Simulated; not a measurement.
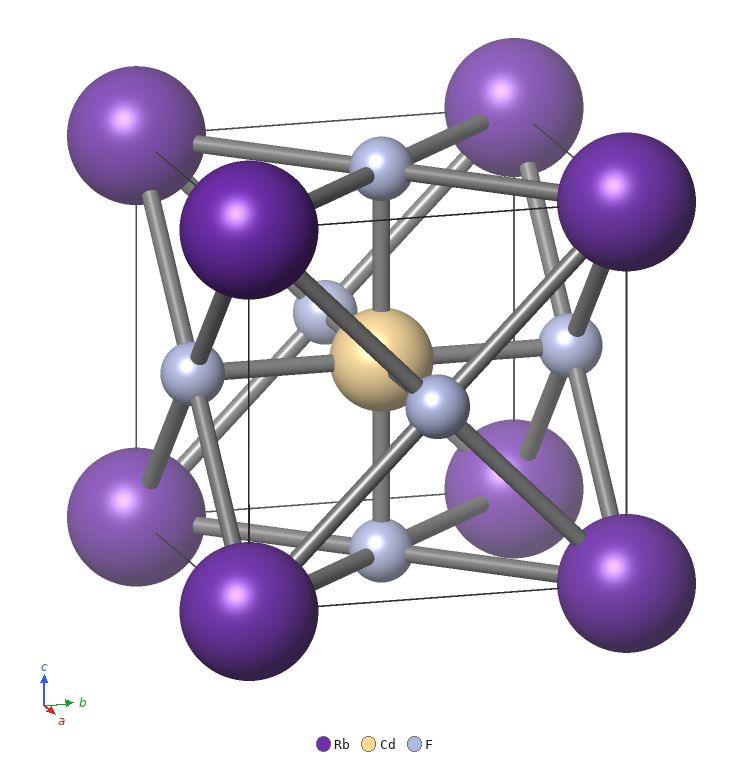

The figure gives a ball-and-stick picture of the atoms, viewed slightly off an axis. The wireframe shows the conventional unit cell. Cell: a = 4.49 Å, b = 4.49 Å, c = 4.49 Å, α = 90.00°, β = 90.00°, γ = 90.00°.

Origin of the cell: a structure listed in the Materials Project. Earlier steps of the study may have refined or changed the cell and positions. It was run through an electronic-structure code as a DFT input.

In words:

Answer. It has the composition RbCdF3. The atoms follow space group Pm-3m (No. 221); the Bravais lattice is primitive cubic. The prototype is cubic perovskite. The cell comprises 1 formula unit: 1 Rb, 1 Cd, 3 F. Each Rb has twelve F in a cuboctahedral arrangement at about 3.2 Å. Cd is coordinated by six F in an octahedral arrangement at about 2.2 Å. Around each F lie four Rb and two Cd in a distorted octahedral arrangement (about 3.2 Å to Rb, 2.2 Å to Cd). The bonds build a three-dimensional framework.

The numbers come from an electronic-structure code, DFT LDA, scalar-relativistic, plane waves, PAW, using 420 eV cutoff, a 6×6×6 sampling of the Brillouin zone, Gaussian smearing of 0.02 eV, no spin polarisation.

Predict the gap.

Answer. A semiconductor at this level, with a gap of 2.85 eV, indirect.

What does a Bader analysis give?

Answer. Rb +0.90 e; Cd +1.40 e; F -0.76 e.

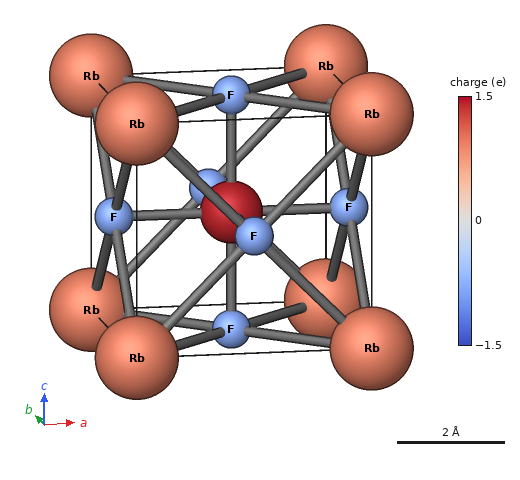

The atoms coloured by those charges. The run's cell of 5 atoms is drawn.

Is the structure relaxed at this level of theory?

Answer. No. All forces vanish to within 0.01 eV/Å. The pressure is -6.4 GPa, so the cell would contract.

Cost: the LDA single point behind this (5 atoms in its input) needed 39 s of wall time on one thread of Arm Neoverse V1. The command was `dft run input.yaml --threads 1 --pin off --max-ram 2560MiB --backend cpu --events-out ev --progress --plain --runs-dir out`. The host was shared, and the program was a development build.
